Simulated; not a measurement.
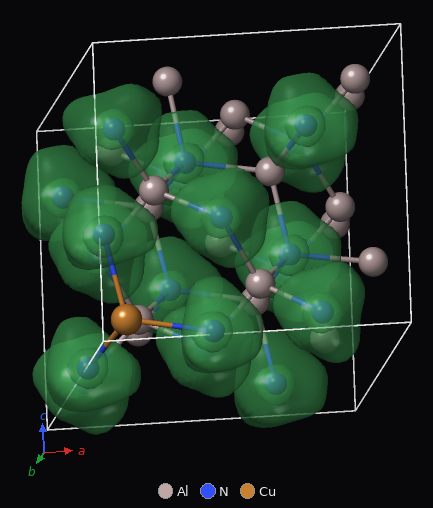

The picture shows: Al18CuN18 (cell with a defect). Isosurface of the electron localisation function at 0.7 (green), seen at an oblique angle. Only the valence region is drawn (cores and ρ < 0.01 e/Å³ removed). Sticks mark near contacts.

Spin-polarised.

Computed with an electronic-structure code, DFT PBE, scalar-relativistic, plane waves, PAW.

Core electrons are frozen (PAW), and the valence fields are smoothed inside the atomic spheres.

Input file:

```
crystal:
  lattice:
    - [4.6953126304, -2.7108400111, 5.0180433216]
    - [0.0, 5.4216800222, 5.0180433216]
    - [-4.6953126304, -2.7108400111, 5.0180433216]
  atoms:
    - { symbol: Al, position: [0.6108558531, 0.2775225197, 0.6108558531] }
    - { symbol: Al, position: [0.2775225197, 0.6108558531, 0.6108558531] }
    - { symbol: Al, position: [0.9503982569, 0.2765011322, 0.2792210769] }
    - { symbol: Al, position: [0.2769876889, 0.2734496118, 0.9532941044] }
    - { symbol: Al, position: [0.6108558531, 0.6108558531, 0.2775225197] }
    - { symbol: Al, position: [0.9441891864, 0.9441891864, 0.6108558531] }
    - { symbol: Al, position: [0.2712001508, 0.9423113549, 0.2786754582] }
    - { symbol: Al, position: [0.9441891864, 0.6108558531, 0.9441891864] }
    - { symbol: Al, position: [0.6108558531, 0.9441891864, 0.9441891864] }
    - { symbol: Al, position: [0.5553002975, 0.5553002975, 0.8886336308] }
    - { symbol: Al, position: [0.2219669642, 0.8886336308, 0.8886336308] }
    - { symbol: Al, position: [0.8886336308, 0.5553002975, 0.5553002975] }
    - { symbol: Al, position: [0.2219669642, 0.5553002975, 0.2219669642] }
    - { symbol: Al, position: [0.5553002975, 0.8886336308, 0.5553002975] }
    - { symbol: Al, position: [0.8886336308, 0.2219669642, 0.8886336308] }
    - { symbol: Al, position: [0.2219669642, 0.2219669642, 0.5553002975] }
    - { symbol: Al, position: [0.8886336308, 0.8886336308, 0.2219669642] }
    - { symbol: Al, position: [0.5553002975, 0.2219669642, 0.2219669642] }
    - { symbol: "N", position: [0.7380330358, 0.4046997025, 0.7380330358] }
    - { symbol: "N", position: [0.4046997025, 0.7380330358, 0.7380330358] }
    - { symbol: "N", position: [0.0713663692, 0.4046997025, 0.4046997025] }
    - { symbol: "N", position: [0.4046997025, 0.4046997025, 0.0713663692] }
    - { symbol: "N", position: [0.7380330358, 0.7380330358, 0.4046997025] }
    - { symbol: "N", position: [0.0713663692, 0.0713663692, 0.7380330358] }
    - { symbol: "N", position: [0.4046997025, 0.0713663692, 0.4046997025] }
    - { symbol: "N", position: [0.0713663692, 0.7380330358, 0.0713663692] }
    - { symbol: "N", position: [0.7380330358, 0.0713663692, 0.0713663692] }
    - { symbol: "N", position: [0.3491441469, 0.3491441469, 0.6824774803] }
    - { symbol: "N", position: [0.0158108136, 0.6824774803, 0.6824774803] }
    - { symbol: "N", position: [0.6824774803, 0.3491441469, 0.3491441469] }
    - { symbol: "N", position: [0.0252421997, 0.3456330161, 0.0109537996] }
    - { symbol: "N", position: [0.3491441469, 0.6824774803, 0.3491441469] }
    - { symbol: "N", position: [0.6824774803, 0.0158108136, 0.6824774803] }
    - { symbol: "N", position: [0.0172599702, 0.0139503364, 0.3592205915] }
    - { symbol: "N", position: [0.6824774803, 0.6824774803, 0.0158108136] }
    - { symbol: "N", position: [0.3552377085, 0.0091180397, 0.0168601141] }
    - { symbol: Cu, position: [0.175758819, 0.1597099732, 0.1341167564], spin: 2.0 }
  host:
    lattice:
      - [3.1302084203, 0.0, 0.0]
      - [-1.5651042101, 2.7108400111, 0.0]
      - [0.0, 0.0, 5.0180433216]
    atoms:
      - { symbol: Al, position: [0.6666666667, 0.3333333333, 0.4992342258] }
      - { symbol: Al, position: [0.3333333333, 0.6666666667, 0.9992342258] }
      - { symbol: "N", position: [0.6666666667, 0.3333333333, 0.8807657742] }
      - { symbol: "N", position: [0.3333333333, 0.6666666667, 0.3807657742] }
basis:
  ecutwfc: 420
  xc_grid: 2
kpoints:
  mp_grid: { grid: [2, 2, 2], shift: [0.5, 0.5, 0.5] }
hamiltonian:
  xc: pbe
scf:
  occupations: { method: gaussian, width: 0.01 }
output:
  forces: true
  stress: false
  eigenvalues: true
  populations: true
  charged_corrections:
    defect_position: [0.15277778, 0.15277778, 0.15277778]
    epsilon: [[8.2944, 0.0, 0.0], [0.0, 8.2944, 0.0], [0.0, 0.0, 9.8365]]
  write_density: true
  write_potential: true
  elf: true
  volumetric_format: npy
magnetization:
  spin_polarized: true
relax:
  adjacent_minimum: "off"
  f_tol: 0.025
  max_steps: 45
```

Run with:

```sh
dft run input.yaml --threads 4 --pin off --max-ram 10240MiB --backend cpu --events-out ev --progress --plain --runs-dir out
```

The fields are those of the run's last geometry, not of the input's.

Q: Where are the electrons localised?

A: The ELF exceeds this value in 18 regions on N in which the atom's valence shell and bonds are merged, counted in one cell of 37 atoms. Any copies at cell faces, edges or corners count once.

Values along the shortest contacts:
Al–N (1.84 Å): the ELF peaks at about 0.90 in the valence shell of N, 0.7 Å from its nucleus, and is about 0.85 at the midpoint. Cu–N (1.95 Å): the ELF peaks at about 0.75 in the valence shell of N, 0.6 Å from its nucleus, and is about 0.20 at the midpoint.

Q: Does the calculation make it a metal, or give it a gap?

A: It is gapped, with a Kohn–Sham gap of 0.47 eV on the k-point mesh (the band edges may lie off the mesh, which would make the gap smaller).

Timing: the PBE relaxation behind this (37 atoms in its input) took 3.2 min (wall time) on 4 threads of virtual AMD Turin (Zen 5), with a peak memory of 1.3 GiB. The machine was shared, so the time is rough. The program was a development build.
